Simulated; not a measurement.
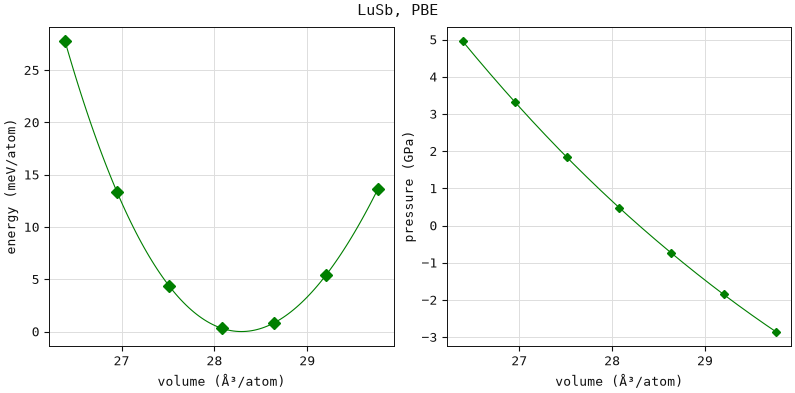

The picture above shows the energy and pressure against volume for LuSb, space group Fm-3m (No. 225).

Cell as given: a = 4.298 Å, b = 4.298 Å, c = 4.298 Å, α = 60.00°, β = 60.00°, γ = 60.00°; 2 atoms.

Computed with an electronic-structure code: plane-wave DFT, no spin polarisation; energies at scaled volumes of the given cell, shape and fractions fixed, counted from the fit's minimum, third-order Birch-Murnaghan fit. Level: PBE.

```tsv
setting	value
k mesh	8×8×8
occupations	Fermi–Dirac
smearing width	0.05 eV
potentials	built-in PAW
wave cutoff	420 eV
density cutoff	1680 eV
```

Question: What equilibrium volume and bulk modulus follow from the curve?

Answer: A third-order Birch–Murnaghan fit gives V0 = 28.29 Å³/atom, B0 = 62.2 GPa and B′ = 3.9.

Question: How does the pressure vary with volume?

Answer: It falls from 4.95 GPa at volume 26.39 Å³/atom to −2.85 GPa at 29.76 Å³/atom, and changes sign near 28.30 Å³/atom.

A run of the PBE equation of state behind this (2 atoms in its input) took 30 s on one thread of Intel Xeon at 2.3 GHz. The host was shared with other jobs. The program was a development build.
